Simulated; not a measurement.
**Geometry relaxation of WSe₂ (part 3 of 3)**

Continued. System: WSe₂ (P-3m1, 12 atoms in the cell). Method: DFT PBE, scalar-relativistic, plane waves, PAW, no spin polarisation; cutoff 420 eV, 12×12×1 k-mesh, Gaussian smearing of 0.02 eV. The structure derives from a Materials Project entry.

Geometry of the input (Å; fractional positions):
```
3.3178  0.0000  0.0000
-1.6589  2.8733  0.0000
0.0000  0.0000  36.4183
W  0.6667  0.3333  0.9061
W  0.6667  0.3333  0.2805
W  0.3333  0.6667  0.7195
W  0.3333  0.6667  0.0939
Se 0.3333  0.6667  0.9518
Se 0.3333  0.6667  0.3261
Se 0.6667  0.3333  0.7652
Se 0.6667  0.3333  0.1396
Se 0.3333  0.6667  0.8604
Se 0.3333  0.6667  0.2348
Se 0.6667  0.3333  0.6739
Se 0.6667  0.3333  0.0482
```

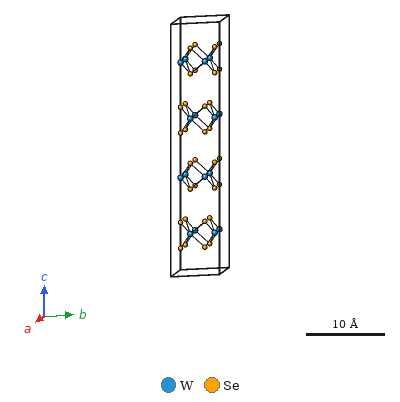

Fig. 1: The geometry at step 6 of the log (ball-and-stick view of the 2 × 2 repeat of the cell, with the vacuum cut short, seen slightly off an axis).

### Output, continued
```
  k-point 18: bands = ["-67.4264", "-67.4264", "-67.4261", "-67.4261", "-40.9573", "-40.9573", "-40.9567", "-40.9567", "-40.9563", "-40.9563", "-40.9562", "-40.9562", "-40.9560", "-40.9560", "-40.9558", "-40.9558", "-40.9554", "-40.9554", "-40.9552", "-40.9552", "-40.9283", "-40.9283", "-40.9276", "-40.9276", "-40.9275", "-40.9275", "-40.9269", "-40.9269", "-40.9266", "-40.9266", "-40.9265", "-40.9265", "-40.9257", "-40.9257", "-40.9255", "-40.9255", "-40.9115", "-40.9115", "-40.9107", "-40.9107", "-40.9092", "-40.9092", "-40.9082", "-40.9082", "-31.7494", "-31.7494", "-31.7492", "-31.7492", "-31.7256", "-31.7256", "-31.7253", "-31.7253", "-31.6498", "-31.6498", "-31.6495", "-31.6495", "-5.9373", "-5.9373", "-5.9367", "-5.9367", "-5.8096", "-5.8096", "-5.8089", "-5.8089", "1.2659", "1.2718", "1.2792", "1.2849", "1.3731", "1.3731", "1.3739", "1.3739", "2.2509", "2.2601", "2.2714", "2.2800", "2.8354", "2.8354", "2.8407", "2.8407", "3.3110", "3.3110", "3.3172", "3.3172", "4.2331", "4.2331", "4.2365", "4.2365", "6.5476", "6.5586", "6.5723", "6.5829", "8.1151", "8.1151", "8.1153", "8.1153", "9.2622", "9.3369", "9.4329", "9.5109", "9.9952", "9.9952", "10.0057", "10.0057", "11.3584", "11.3584", "11.3926", "11.3926", "12.3412", "12.3412", "12.3892"]
--- Relaxed structure (9 steps of the walk, 9 accepted, 1 SCFs on fresh bases) ---
  F+E_penalty+E_count = -85298.65419109 eV   max|allowed force component| = 3.195e-4 eV/Å   (the final SCF, on the basis selected at the relaxed cell)
  cell:  # Å, volume = 370.2381 Å³
    - [3.3206779252920127, -3.0820682663621404e-32, -1.2728305524799394e-33]
    - [-1.6603389626460063, 2.8757914410890875, -1.306364366732762e-32]
    - [1.0245547605198405e-31, -2.760975491011258e-31, 38.77010103000349]
  atoms:
    - { symbol: W, position: [0.6666666666666667, 0.33333333333333337, 0.9017078257102484] }
    - { symbol: W, position: [0.6666666666666667, 0.33333333333333337, 0.29463545178857226] }
    - { symbol: W, position: [0.33333333333333337, 0.6666666666666667, 0.7053645482114278] }
    - { symbol: W, position: [0.33333333333333337, 0.6666666666666667, 0.09829217428975139] }
    - { symbol: Se, position: [0.33333333333333337, 0.6666666666666667, 0.9449957698522797] }
    - { symbol: Se, position: [0.33333333333333337, 0.6666666666666667, 0.3379185077742675] }
    - { symbol: Se, position: [0.6666666666666667, 0.33333333333333337, 0.7486531892411167] }
    - { symbol: Se, position: [0.6666666666666667, 0.33333333333333337, 0.14158017935331293] }
    - { symbol: Se, position: [0.33333333333333337, 0.6666666666666667, 0.8584198206466872] }
    - { symbol: Se, position: [0.33333333333333337, 0.6666666666666667, 0.2513468107588836] }
    - { symbol: Se, position: [0.6666666666666667, 0.33333333333333337, 0.6620814922257326] }
    - { symbol: Se, position: [0.6666666666666667, 0.33333333333333337, 0.05500423014772057] }
```

### Trajectory as extended XYZ (Å, eV, eV/Å), 10 frames, from step=1 to step=10
```
12
Lattice="3.3178 0.0000 0.0000 -1.6589 2.8733 0.0000 0.0000 0.0000 36.4183" Properties=species:S:1:pos:R:3:forces:R:3 step=1 energy=-85298.59715 pressure_GPa=1.26
W     1.6589    0.9578   32.9990    0.0000   0.0000   0.0102
W     1.6589    0.9578   10.2142    0.0000   0.0000   0.0041
W     0.0000    1.9156   26.2041    0.0000   0.0000  -0.0041
W     0.0000    1.9156    3.4193    0.0000   0.0000  -0.0102
Se    0.0000    1.9156   34.6625    0.0000   0.0000   0.2445
Se    0.0000    1.9156   11.8763    0.0000   0.0000   0.2936
Se    1.6589    0.9578   27.8675    0.0000   0.0000   0.2430
Se    1.6589    0.9578    5.0822    0.0000   0.0000   0.2474
Se    0.0000    1.9156   31.3361    0.0000   0.0000  -0.2474
Se    0.0000    1.9156    8.5509    0.0000   0.0000  -0.2430
Se    1.6589    0.9578   24.5420    0.0000   0.0000  -0.2936
Se    1.6589    0.9578    1.7558    0.0000   0.0000  -0.2445
12
Lattice="3.3191 0.0000 0.0000 -1.6596 2.8744 0.0000 0.0000 0.0000 37.2046" Properties=species:S:1:pos:R:3:forces:R:3 step=2 energy=-85298.61455 pressure_GPa=-0.95
W     1.6596    0.9581   33.7364    0.0000   0.0000  -0.0141
W     1.6596    0.9581   10.6206    0.0000   0.0000   0.0197
W     0.0000    1.9163   26.5840    0.0000   0.0000  -0.0197
W     0.0000    1.9163    3.4682    0.0000   0.0000   0.0141
Se    0.0000    1.9163   35.4324    0.0000   0.0000  -0.3079
Se    0.0000    1.9163   12.3197    0.0000   0.0000  -0.3365
Se    1.6596    0.9581   28.2825    0.0000   0.0000  -0.3340
Se    1.6596    0.9581    5.1647    0.0000   0.0000  -0.3002
Se    0.0000    1.9163   32.0399    0.0000   0.0000   0.3002
Se    0.0000    1.9163    8.9221    0.0000   0.0000   0.3340
Se    1.6596    0.9581   24.8849    0.0000   0.0000   0.3365
Se    1.6596    0.9581    1.7722    0.0000   0.0000   0.3079
12
Lattice="3.3309 0.0000 0.0000 -1.6655 2.8846 0.0000 0.0000 0.0000 37.4479" Properties=species:S:1:pos:R:3:forces:R:3 step=3 energy=-85298.64140 pressure_GPa=-0.30
W     1.6655    0.9615   33.9162    0.0000   0.0000  -0.0048
W     1.6655    0.9615   10.7354    0.0000   0.0000   0.0068
W     0.0000    1.9231   26.7124    0.0000   0.0000  -0.0068
W     0.0000    1.9231    3.5317    0.0000   0.0000   0.0048
Se    0.0000    1.9231   35.5910    0.0000   0.0000  -0.0172
Se    0.0000    1.9231   12.4112    0.0000   0.0000  -0.0244
Se    1.6655    0.9615   28.3883    0.0000   0.0000  -0.0295
Se    1.6655    0.9615    5.2066    0.0000   0.0000  -0.0126
Se    0.0000    1.9231   32.2413    0.0000   0.0000   0.0126
Se    0.0000    1.9231    9.0595    0.0000   0.0000   0.0295
Se    1.6655    0.9615   25.0367    0.0000   0.0000   0.0244
Se    1.6655    0.9615    1.8569    0.0000   0.0000   0.0172
12
Lattice="3.3198 0.0000 0.0000 -1.6599 2.8750 0.0000 0.0000 0.0000 37.7152" Properties=species:S:1:pos:R:3:forces:R:3 step=4 energy=-85298.64741 pressure_GPa=0.18
W     1.6599    0.9583   34.1202    0.0000   0.0000  -0.0011
W     1.6599    0.9583   10.8642    0.0000   0.0000   0.0025
W     0.0000    1.9167   26.8511    0.0000   0.0000  -0.0025
W     0.0000    1.9167    3.5951    0.0000   0.0000   0.0011
Se    0.0000    1.9167   35.7968    0.0000   0.0000   0.0268
Se    0.0000    1.9167   12.5407    0.0000   0.0000   0.0319
Se    1.6599    0.9583   28.5280    0.0000   0.0000   0.0253
Se    1.6599    0.9583    5.2716    0.0000   0.0000   0.0297
Se    0.0000    1.9167   32.4436    0.0000   0.0000  -0.0297
Se    0.0000    1.9167    9.1873    0.0000   0.0000  -0.0253
Se    1.6599    0.9583   25.1746    0.0000   0.0000  -0.0319
Se    1.6599    0.9583    1.9185    0.0000   0.0000  -0.0268
12
Lattice="3.3196 0.0000 0.0000 -1.6598 2.8748 0.0000 0.0000 0.0000 37.9794" Properties=species:S:1:pos:R:3:forces:R:3 step=5 energy=-85298.64958 pressure_GPa=0.13
W     1.6598    0.9583   34.3261    0.0000   0.0000  -0.0001
W     1.6598    0.9583   10.9989    0.0000   0.0000   0.0012
W     0.0000    1.9166   26.9804    0.0000   0.0000  -0.0012
W     0.0000    1.9166    3.6533    0.0000   0.0000   0.0001
Se    0.0000    1.9166   36.0036    0.0000   0.0000   0.0158
Se    0.0000    1.9166   12.6761    0.0000   0.0000   0.0219
Se    1.6598    0.9583   28.6580    0.0000   0.0000   0.0168
Se    1.6598    0.9583    5.3308    0.0000   0.0000   0.0171
Se    0.0000    1.9166   32.6486    0.0000   0.0000  -0.0171
Se    0.0000    1.9166    9.3214    0.0000   0.0000  -0.0168
Se    1.6598    0.9583   25.3033    0.0000   0.0000  -0.0219
Se    1.6598    0.9583    1.9758    0.0000   0.0000  -0.0158
12
Lattice="3.3207 0.0000 0.0000 -1.6603 2.8758 0.0000 0.0000 0.0000 38.4257" Properties=species:S:1:pos:R:3:forces:R:3 step=6 energy=-85298.65121 pressure_GPa=0.03
W     1.6603    0.9586   34.6817    0.0000   0.0000   0.0000
W     1.6603    0.9586   11.2337    0.0000   0.0000   0.0004
W     0.0000    1.9172   27.1920    0.0000   0.0000  -0.0004
W     0.0000    1.9172    3.7440    0.0000   0.0000   0.0000
Se    0.0000    1.9172   36.3596    0.0000   0.0000   0.0047
Se    0.0000    1.9172   12.9114    0.0000   0.0000   0.0073
Se    1.6603    0.9586   28.8699    0.0000   0.0000   0.0053
Se    1.6603    0.9586    5.4219    0.0000   0.0000   0.0048
Se    0.0000    1.9172   33.0038    0.0000   0.0000  -0.0048
Se    0.0000    1.9172    9.5558    0.0000   0.0000  -0.0053
Se    1.6603    0.9586   25.5143    0.0000   0.0000  -0.0073
Se    1.6603    0.9586    2.0661    0.0000   0.0000  -0.0047
12
Lattice="3.3207 0.0000 0.0000 -1.6604 2.8758 0.0000 0.0000 0.0000 38.6494" Properties=species:S:1:pos:R:3:forces:R:3 step=7 energy=-85298.65132 pressure_GPa=0.01
W     1.6604    0.9586   34.8615    0.0000   0.0000   0.0000
W     1.6604    0.9586   11.3542    0.0000   0.0000   0.0003
W     0.0000    1.9172   27.2952    0.0000   0.0000  -0.0003
W     0.0000    1.9172    3.7879    0.0000   0.0000   0.0000
Se    0.0000    1.9172   36.5396    0.0000   0.0000   0.0023
Se    0.0000    1.9172   13.0321    0.0000   0.0000   0.0027
Se    1.6604    0.9586   28.9734    0.0000   0.0000   0.0021
Se    1.6604    0.9586    5.4660    0.0000   0.0000   0.0021
Se    0.0000    1.9172   33.1834    0.0000   0.0000  -0.0021
Se    0.0000    1.9172    9.6760    0.0000   0.0000  -0.0021
Se    1.6604    0.9586   25.6173    0.0000   0.0000  -0.0027
Se    1.6604    0.9586    2.1098    0.0000   0.0000  -0.0023
12
Lattice="3.3207 0.0000 0.0000 -1.6603 2.8758 0.0000 0.0000 0.0000 38.7522" Properties=species:S:1:pos:R:3:forces:R:3 step=8 energy=-85298.65126 pressure_GPa=0.00
W     1.6603    0.9586   34.9445    0.0000   0.0000   0.0000
W     1.6603    0.9586   11.4114    0.0000   0.0000   0.0002
W     0.0000    1.9172   27.3408    0.0000   0.0000  -0.0002
W     0.0000    1.9172    3.8077    0.0000   0.0000   0.0000
Se    0.0000    1.9172   36.6227    0.0000   0.0000   0.0004
Se    0.0000    1.9172   13.0894    0.0000   0.0000   0.0004
Se    1.6603    0.9586   29.0191    0.0000   0.0000   0.0002
Se    1.6603    0.9586    5.4859    0.0000   0.0000   0.0002
Se    0.0000    1.9172   33.2662    0.0000   0.0000  -0.0002
Se    0.0000    1.9172    9.7331    0.0000   0.0000  -0.0002
Se    1.6603    0.9586   25.6627    0.0000   0.0000  -0.0004
Se    1.6603    0.9586    2.1294    0.0000   0.0000  -0.0004
12
Lattice="3.3207 0.0000 0.0000 -1.6603 2.8758 0.0000 0.0000 0.0000 38.7701" Properties=species:S:1:pos:R:3:forces:R:3 step=9 energy=-85298.65124 pressure_GPa=-0.00
W     1.6603    0.9586   34.9593    0.0000   0.0000   0.0000
W     1.6603    0.9586   11.4230    0.0000   0.0000   0.0001
W     0.0000    1.9172   27.3471    0.0000   0.0000  -0.0001
W     0.0000    1.9172    3.8108    0.0000   0.0000   0.0000
Se    0.0000    1.9172   36.6376    0.0000   0.0000   0.0000
Se    0.0000    1.9172   13.1011    0.0000   0.0000   0.0001
Se    1.6603    0.9586   29.0254    0.0000   0.0000  -0.0001
Se    1.6603    0.9586    5.4891    0.0000   0.0000  -0.0001
Se    0.0000    1.9172   33.2810    0.0000   0.0000   0.0001
Se    0.0000    1.9172    9.7447    0.0000   0.0000   0.0001
Se    1.6603    0.9586   25.6690    0.0000   0.0000  -0.0001
Se    1.6603    0.9586    2.1325    0.0000   0.0000   0.0000
12
Lattice="3.3207 0.0000 0.0000 -1.6603 2.8758 0.0000 0.0000 0.0000 38.7701" Properties=species:S:1:pos:R:3:forces:R:3 step=10 energy=-85298.65419 pressure_GPa=-0.00
W     1.6603    0.9586   34.9593    0.0000   0.0000   0.0000
W     1.6603    0.9586   11.4230    0.0000   0.0000   0.0001
W     0.0000    1.9172   27.3471    0.0000   0.0000  -0.0001
W     0.0000    1.9172    3.8108    0.0000   0.0000   0.0000
Se    0.0000    1.9172   36.6376    0.0000   0.0000  -0.0002
Se    0.0000    1.9172   13.1011    0.0000   0.0000  -0.0002
Se    1.6603    0.9586   29.0254    0.0000   0.0000  -0.0003
Se    1.6603    0.9586    5.4891    0.0000   0.0000  -0.0003
Se    0.0000    1.9172   33.2810    0.0000   0.0000   0.0003
Se    0.0000    1.9172    9.7447    0.0000   0.0000   0.0003
Se    1.6603    0.9586   25.6690    0.0000   0.0000   0.0002
Se    1.6603    0.9586    2.1325    0.0000   0.0000   0.0002
```

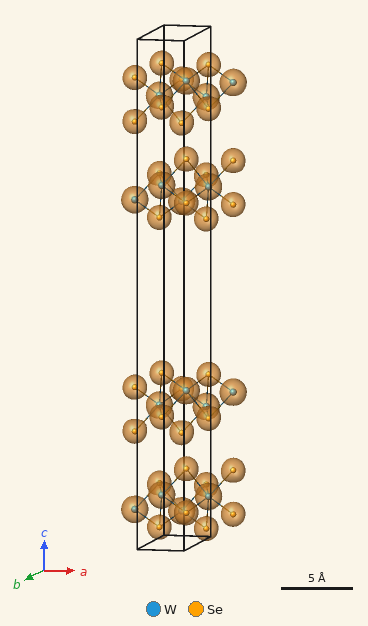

Fig. 2: Isosurface of the valence electron density at 0.8 e/Å³ (orange), seen at an oblique angle. Sticks mark near contacts. The outline is the cell set on symmetry axes. At this value the density breaks into separate islands; it holds about 70 % of the electrons treated as valence (semicore included). It is pinched off along the W–Se (2.55 Å) contacts. On the grid the lowest density along these lines, outside the cores, is 0.54 e/Å³ (W–Se, 2.55 Å). The plotted fields are those of the smooth pseudo-waves, so they aren't physical inside the PAW spheres.

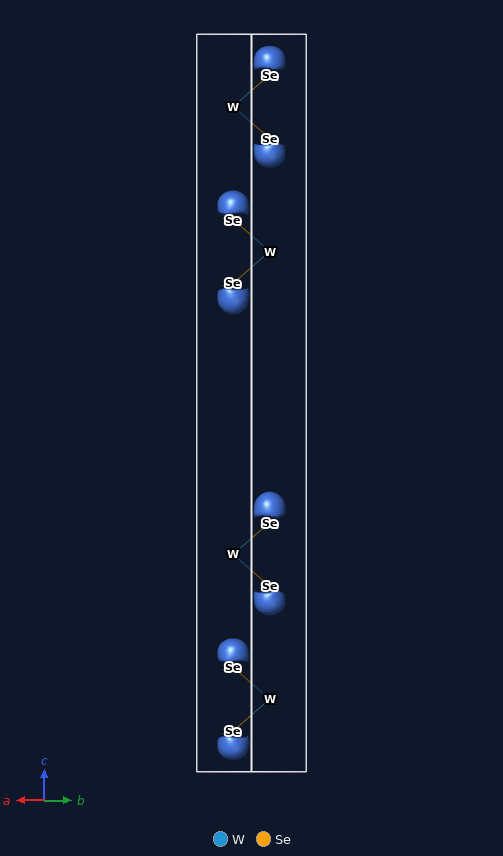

Fig. 3: Isosurface of the ELF at 0.8 (blue), seen along [110]. Only the valence region is drawn (cores and ρ < 0.01 e/Å³ removed). Sticks mark near contacts. The outline is the cell set on symmetry axes. Profiles from the grid: W–Se (2.55 Å): the ELF is about 0.55 at the midpoint.

Time and hardware: a run of the PBE cell relaxation behind this (12 atoms in its input) took 13 min (wall time) on 2 threads of Intel Xeon at 2.5 GHz (Skylake/Cascade Lake), with a peak memory of 1.2 GiB. Command: `dft run input.yaml --threads 2 --pin off --max-ram 5120MiB --backend cpu --events-out ev --progress --plain --runs-dir out`. The host was shared, and the program was a development build.
